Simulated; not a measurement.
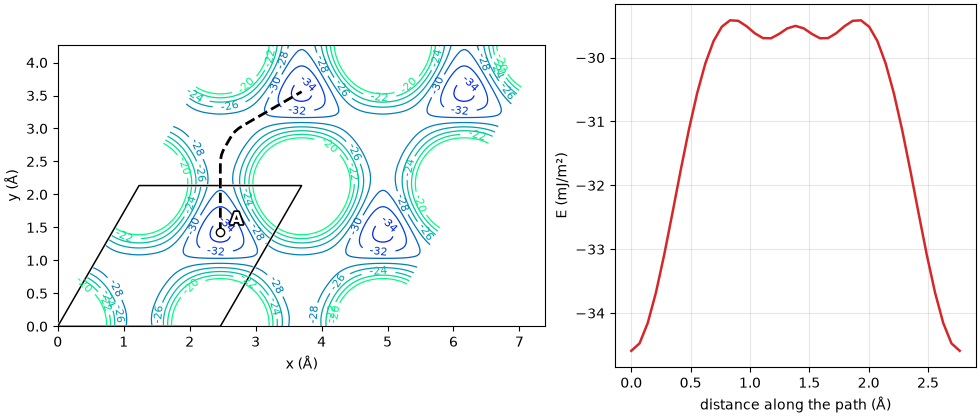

C (R-3m, No. 166; 12 atoms in the cell). 
- Gamma surface: rigid slide across a plane, one fault a cell; the plane is (0 0 1) of the conventional cell.
- Places are given modulo a cell vector. The map is drawn in real space over the plane of the slide.
- Nothing is relaxed (rigid halves, spacing across the cut fixed).
- The grid has 6 × 6 points; 10 points were computed and 26 follow by symmetry.
- All energies are given in mJ/m² relative to the perfect crystal.
- 34 points of the grid have a gap on the k-mesh.
- These are results of DFT PBE+D3(BJ), scalar-relativistic, plane waves, PAW, not measurements. Settings: cutoff 520 eV, k-mesh 15×15×2 in the order of the run's cell vectors, gaussian smearing 0.03 eV, no spin polarisation.

The picture shows contour lines labelled in mJ/m² (none above −20), a line along the lowest path, the outline of one cell of the 2 × 2 shown, the energy along the path at the right, the start A. Between grid points the surface is interpolated.

### Describe the path and its barrier.

The easiest path leads from the well at (4/6, 4/6) of the cell vectors to its copy one period on. Its highest point lies about 5.2 mJ/m² above the bottom of the first well on the interpolated surface, at about (0.47, 0.06) of the cell vectors. This is the barrier on the constrained surface; relaxing the other coordinates would change it. On the way the path dips through a shallower well, about 0.28 mJ/m² deep.

PAW datasets: the set soft_1.

Run time: the run behind this (12 atoms in its input) took 13 min of wall time on 2 threads of Arm Neoverse N1. Launch command: `dft run input.yaml --threads 2 --pin off --max-ram 4096MiB --backend cpu --events-out ev --progress --plain --runs-dir out`. The host was shared with other jobs. The program was a development build.
